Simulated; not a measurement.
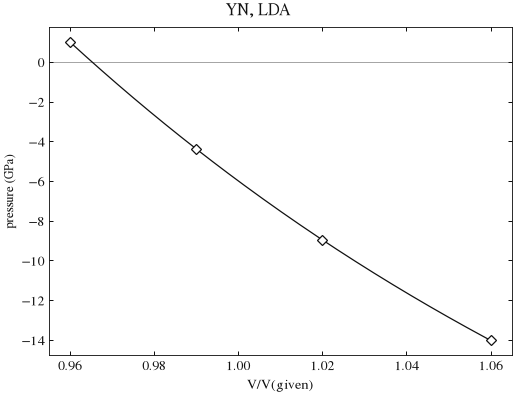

The plot gives the computed pressure against V/V(given) for YN, space group Fm-3m (No. 225).

Starting cell:
```xyz
2
Lattice="0.0000 2.4385 2.4385 2.4385 0.0000 2.4385 2.4385 2.4385 0.0000" Properties=species:S:1:pos:R:3 pbc="T T T"
Y     0.0000    0.0000    0.0000
N     2.4385    2.4385    2.4385
```

Method: periodic Kohn-Sham DFT of a crystal at fixed atoms, scaled to the stated factor times the given cell; pressure positive in compression. Level: LDA.

| setting | value |
| --- | --- |
| method | frozen-core PAW |
| relativity | scalar |
| k mesh | 11×11×11 |
| occupations | Fermi–Dirac |
| smearing width | 0.03 eV |
| wave cutoff | 420 eV |
| PAW set | soft_2 |

V(given) is 14.50 Å³/atom.

> How does the pressure vary with V/V(given)?

It falls from 1.0 GPa at V/V(given) 0.96 to −14.0 GPa at 1.06, and changes sign near 0.97.

Keep in mind: PAW files made with PBE; small gap, it may come from the mesh.

Time and hardware: 4 timed runs behind this (inputs of 2 atoms) took 2.3 to 2.7 s of wall time each, on one thread of Arm Neoverse V1. The hosts were shared, so the times are rough. The program was a development build.
